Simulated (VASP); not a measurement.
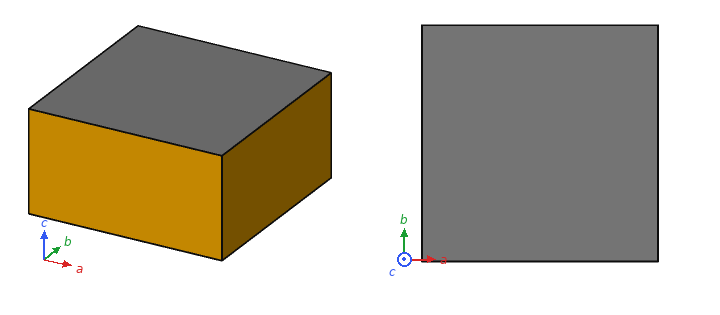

Two views of one computed crystal shape (BFDH rule; symmetry-equivalent faces share a colour; the right view looks down the c axis). A face and its opposite count as equivalent. Forms under 0.4 % of the area are left out.

### What symmetry does this shape have?

Tetragonal, Laue class 4/mmm. A BFDH shape is always centrosymmetric and shows few forms, so it can't tell the point group within that class, and the other Laue class of the same system could look alike. It was computed for FeSi2 in P4/mmm, with forms {100} and {001}.

Origin: an entry of the Crystallography Open Database, as set up for an electronic-structure calculation.

The PBE single point behind this (3 atoms in its input) needed 90 s of wall time on one MPI rank of Intel Xeon Platinum 8488C (Sapphire Rapids). The host was shared with other jobs, which can slow a run.
